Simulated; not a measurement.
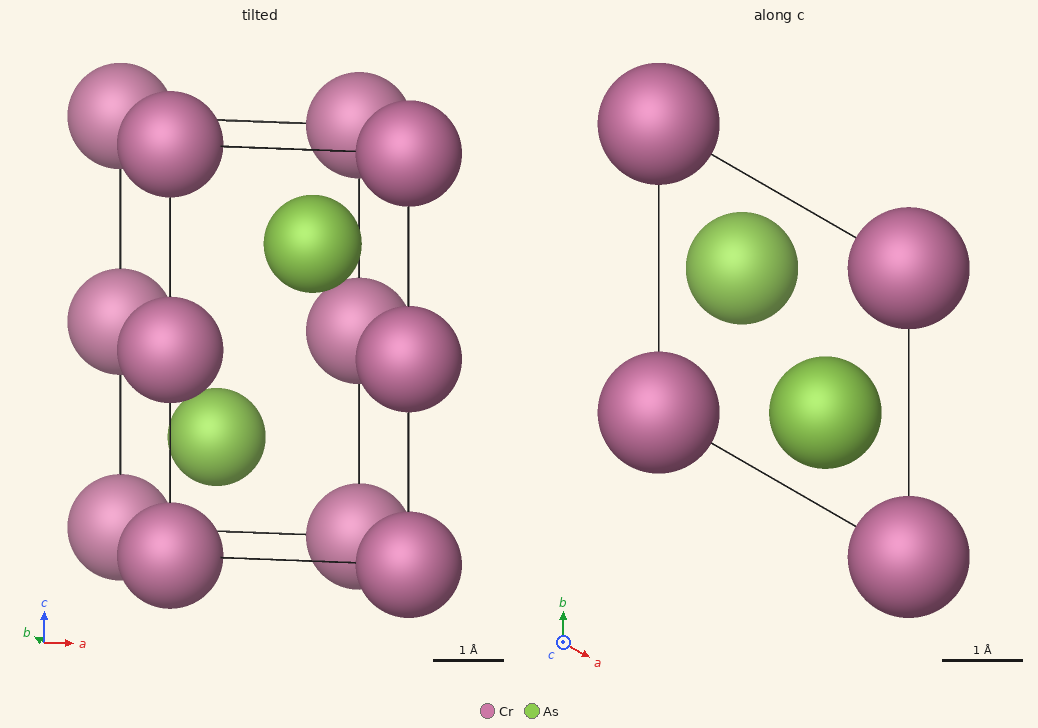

Crystal structure, spheres-only style, seen slightly off an axis and along the c axis. The conventional unit cell is drawn as a box.

> Which compound is drawn?

CrAs. The cell holds 2 Cr, 2 As, counting shared atoms by their share.

> What are the crystal system and the lattice centring?

Primitive hexagonal.

> Give the space group.

P6_3/mmc (No. 194), with Cr on 2a and As on 2c.

> Which known structure type is this?

Nickel arsenide (NiAs) type.

The initial geometry was a structure listed in the Materials Project. Earlier steps of the study may have refined or changed the cell and positions. It was run through an electronic-structure code as a DFT input.

Timing: the PBE single point behind this (4 atoms in its input) needed 18 s (wall time) on one thread (processor not recorded). The program was a development build.
